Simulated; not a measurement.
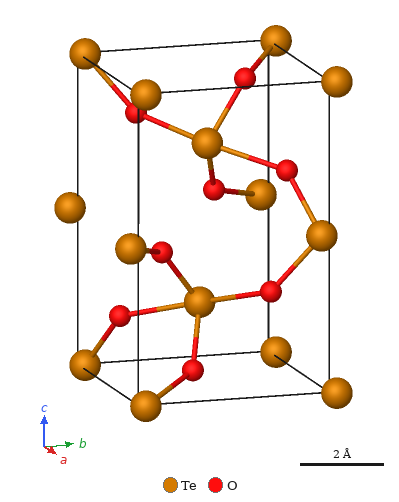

An orthographic ball-and-stick view of the structure, slightly off an axis. The wireframe shows the conventional unit cell.

Edges and angles: a = 4.845 Å, b = 4.845 Å, c = 7.704 Å, α = 90.00°, β = 90.00°, γ = 90.00°.

What is the chemical formula?

TeO2. The cell holds 4 Te, 8 O, counting shared atoms by their share.

Which of the 230 space groups is it?

P4_32_12 (No. 96), with Te on 4a and O on 8b.

Describe the environment of the O atoms.

Two Te in a bent arrangement at about 1.9 to 2.1 Å.

What are the neighbours of Te?

Each Te has four O at about 1.9 to 2.1 Å.

What is the topology of the bonding, in broad terms?

The bonds build a three-dimensional framework.

The model was built from a structure listed in the Materials Project. Earlier steps of the study, as a rule a relaxation of our own, may have changed the cell and positions, so they can lie some per cent off the listed ones. An electronic-structure calculation with the program was run on it.

The PBE0 single point behind this (12 atoms in its input) took 50 s (wall time) on one NVIDIA H100 GPU, with 2 threads of AMD EPYC 7R13 (Zen 3). The host was shared, and the program was a development build.
